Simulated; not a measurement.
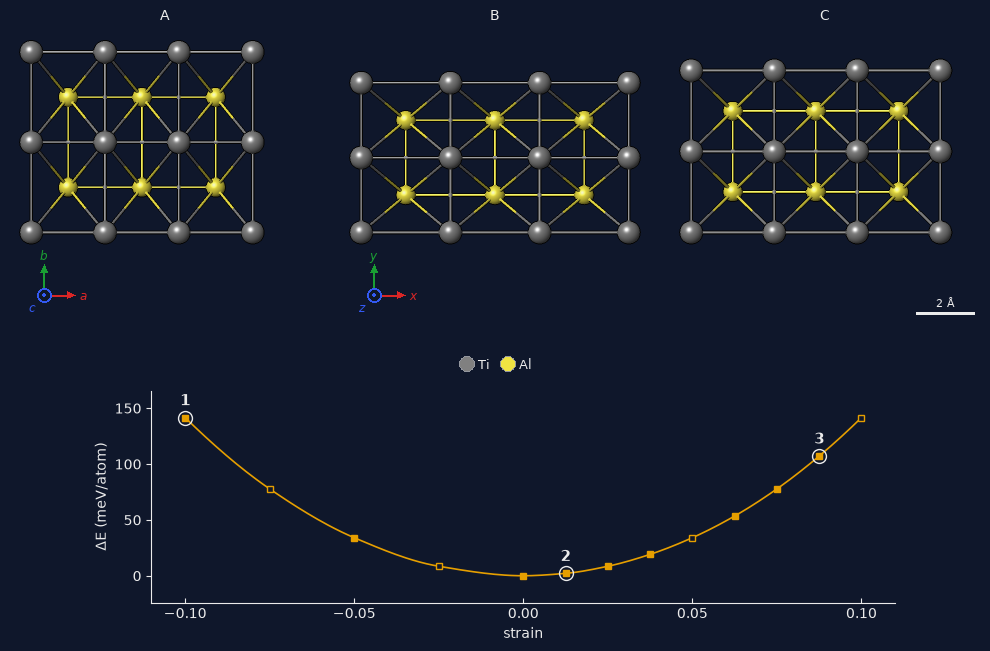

Energy scan for a crystal of TiAl (P4/mmm), in which the cell is strained along x and oppositely along y, with the atoms kept at their fractional coordinates. x, y and z are the Cartesian axes of the input. The frames are shuffled; the numbered points of the plot belong to them. Hollow markers are points alike by symmetry, not computed again. Style: ball-and-stick. Shown: the cell of the calculation, repeated 3 × 2 × 2 with one cell outlined, along the c axis.

The calculation used DFT PBE, scalar-relativistic, plane waves, PAW. Settings: plane-wave cutoff 420 eV; k-point mesh 16 × 16 × 12; occupations gaussian; smearing width 0.15 eV; no spin polarisation. Energies (free energies at the smearing named) are counted from the cell as listed in its source, which wasn't relaxed.

Which frame belongs to which numbered point?

Answer. Point 1 is frame A (the strain −0.10, 141.6 meV/atom); 2 is frame C (the strain 0.0125, 2.1 meV/atom); 3 is frame B (the strain 0.0875, 107.1 meV/atom). Of the computed points the lowest is at the strain 0.00, 0.0 meV/atom. The unrelaxed reference is under a pressure of −0.7 GPa. The distortion takes the space group from P4/mmm to Pmmm. At the strain −0.10 the cell of the drawing goes a 2.837 → 2.554 Å, b 2.837 → 3.121 Å.

Timing: 9 of the runs behind this (PBE single point; inputs of 2 atoms) needed 11 to 17 s of wall time each (median 11 s), on one thread of Intel Xeon Platinum 8259CL (Skylake/Cascade Lake). Launch command: `dft run input.yaml --threads 1 --pin off --max-ram 2560MiB --backend cpu --events-out ev --progress --plain --runs-dir out`. The hosts were shared, so the times are rough. The program was a development build.
